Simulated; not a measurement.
# Calculations on Ni2H

## 1. Vibrations

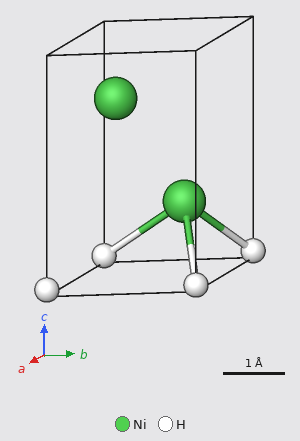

Normal modes of crystalline Ni₂H at 0.98 times its rest volume, at the zone centre. Style: ball-and-stick. Shown: the cell of the calculation, slightly off an axis.

Computed with an electronic-structure code, DFT LDA, scalar-relativistic, plane waves, PAW.

The input:
```yaml
crystal:
  lattice:
    - [2.4739564205, 0.0, 0.0]
    - [-1.2369782103, 2.142509108, 0.0]
    - [0.0, 0.0, 4.090805489]
  atoms:
    - { symbol: Ni, position: [0.6666666667, 0.3333333333, 0.7682928279] }
    - { symbol: Ni, position: [0.3333333333, 0.6666666667, 0.2877071722] }
    - { symbol: H, position: [0.0, 0.0, 0.028] }
basis:
  ecutwfc: 420
kpoints:
  mp_grid: { grid: [18, 18, 10] }
hamiltonian:
  xc: lda
scf:
  occupations: { method: fermi_dirac, width: 0.15 }
output:
  eigenvalues: true
phonons:
  method: dfpt
  eigenvectors: true
```

Command:
```bash
dft run input.yaml --threads 1 --pin off --max-ram 3072MiB --backend cpu --events-out ev --progress --plain --runs-dir out
```

The frequencies depend somewhat on the k-mesh and the smearing.

Question: List the optical modes.

Answer: The calculation's cell holds 3 atoms, so there are 6 optical modes, in 4 levels. The optical modes span E_g + A₁g + E_u + A₂u. No level is unstable.

```tsv
level	symmetry	frequency (cm⁻¹)	activity
1	E_g	147	Raman-active
2	A₁g	320	Raman-active
3	E_u	820	infrared-active
4	A₂u	847	infrared-active
```

In this calculation the crystal has no gap, so free carriers would screen its infrared response.

The displacement patterns (one member of each degenerate set):

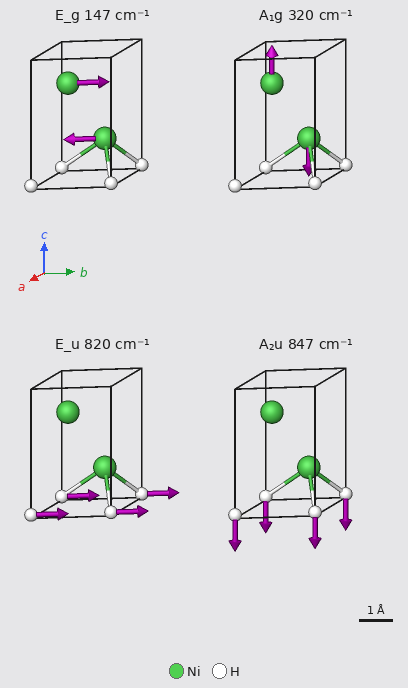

Limits of the set-up: an element that often carries a moment was run without spin polarisation.

## 2. One mode

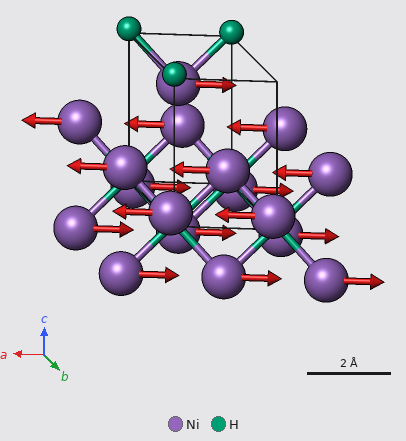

One vibrational mode of solid Ni2H at the zone centre. Displacements are drawn as red arrows; their common scale and sign are arbitrary. A ball-and-stick model of the cell of the calculation, seen from a free direction.

Theory: DFT LDA, scalar-relativistic, plane waves, PAW. Settings: plane-wave cutoff 420 eV; k-point mesh 18 × 18 × 10; occupations fermi dirac; smearing width 0.15 eV; no spin polarisation.

The frequencies depend somewhat on the k-mesh and the smearing.

Q: What mode is this, and where does it lie in the spectrum?

A: This is the E_g mode (doubly degenerate; one member of the set is drawn) at 4.25 THz, the lowest optical level, Raman-active by symmetry. The H atoms stay at rest; atoms of one kind move against one another, with no net shift of their sublattice.

Limits of the set-up: an element that often carries a moment was run without spin polarisation.

## 3. Softest mode

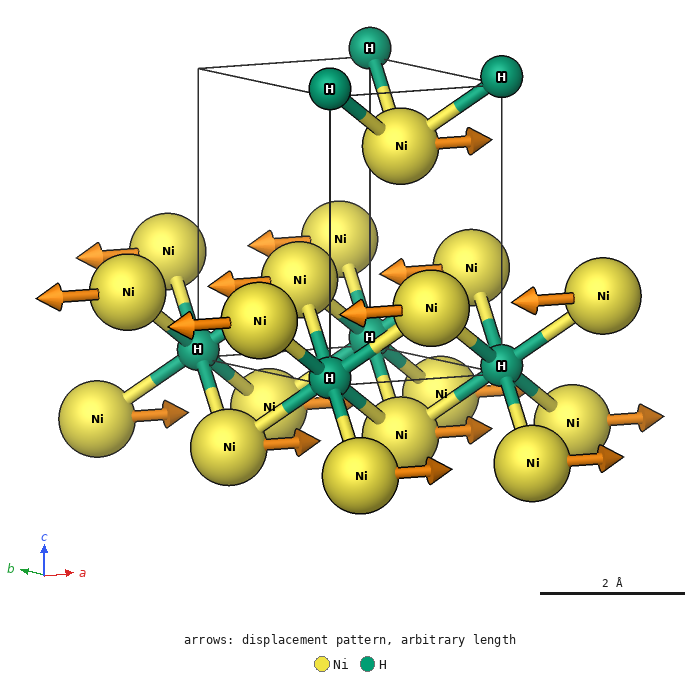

The lowest optical mode of solid Ni₂H at 1.02 times its rest volume, space group P-3m1 (No. 164), at the zone centre. Displacements are drawn as orange arrows; their common scale and sign are arbitrary. Style: ball-and-stick. Shown: the cell of the calculation, from a free direction.

The calculation used DFT LDA, scalar-relativistic, plane waves, PAW.

Input file:
```yaml
crystal:
  lattice:
    - [2.5076856925, 0.0, 0.0]
    - [-1.2538428463, 2.1717195144, 0.0]
    - [0.0, 0.0, 4.1440101659]
  atoms:
    - { symbol: Ni, position: [0.6666666667, 0.3333333333, 0.7686372884] }
    - { symbol: Ni, position: [0.3333333333, 0.6666666667, 0.2873627116] }
    - { symbol: H, position: [0.0, 0.0, 0.028] }
basis:
  ecutwfc: 420
kpoints:
  mp_grid: { grid: [18, 18, 10] }
hamiltonian:
  xc: lda
scf:
  occupations: { method: fermi_dirac, width: 0.15 }
output:
  eigenvalues: true
phonons:
  method: dfpt
  eigenvectors: true
```

Run as
```bash
dft run input.yaml --threads 1 --pin off --max-ram 3072MiB --backend cpu --events-out ev --progress --plain --runs-dir out
```

The frequencies depend somewhat on the k-mesh and the smearing.

### Is this crystal at a minimum with respect to the drawn distortion?

Yes: this softest mode has a real frequency, and so have all others here. That speaks for this wave vector alone: the rest of the zone isn't judged here. This is the E_g mode (doubly degenerate; one member of the set is drawn) at 137 cm⁻¹, the lowest optical level, Raman-active by symmetry. The H atoms stay at rest; atoms of one kind move against one another, with no net shift of their sublattice.

Limits of the set-up: an element that often carries a moment was run without spin polarisation.

Run times: 3 timed runs behind this (LDA phonon) took 3.2 to 5 min of wall time each, on one thread of Arm Neoverse V2 or Intel Xeon 6975P-C (Granite Rapids). The hosts were shared with other jobs. The program was a development build.
